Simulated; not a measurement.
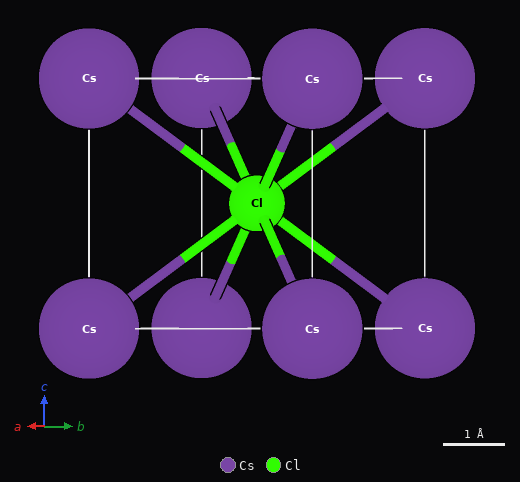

This is a crystal of CsCl (built on the database structure type) at its r2SCAN-relaxed geometry. Style: ball-and-stick. Shown: the cell of the calculation, from a free direction.

The calculation used DFT, PBE, plane waves, PAW. (plane-wave cutoff 420 eV; k-point mesh 6 × 6 × 6; occupations fermi dirac; smearing width 0.02 eV; no spin polarisation)

Change: The cell is strained by 0.0 % along c and +5.5 % across it (volume +11.3 %). The atoms were relaxed with r2SCAN under that strain, and this is a single point on that geometry.

Q: What does the calculation give for the changed structure?

A: Energy change: +6.7 meV per atom. Pressure: 0.8 GPa before, −0.7 GPa after. The principal stresses (compression positive) are 0.2 GPa along c and −1.2 GPa across it. All forces vanish by symmetry. Some distances before and after: Cl–Cs 3.583 → 3.715 Å. The space group (tolerance 0.01 Å) goes from Pm-3m (No. 221) to P4/mmm (No. 123).

The changed structure in the same view:

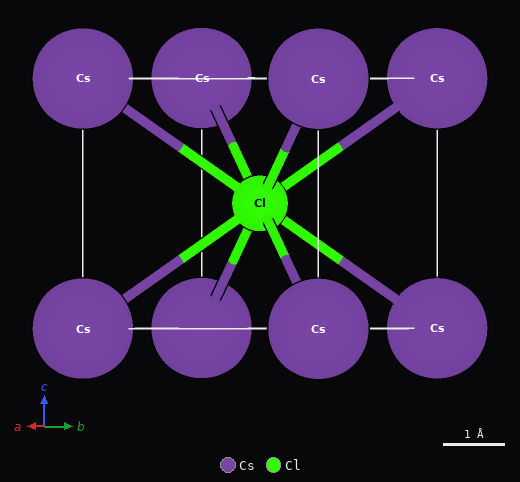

Of two timed runs behind this (PBE single point; inputs of 2 atoms), the shorter needed 0.54 s of wall time and the longer 0.84 s, on 4 threads of Arm Neoverse V2. The hosts were shared, so the times are rough. The program was a development build.
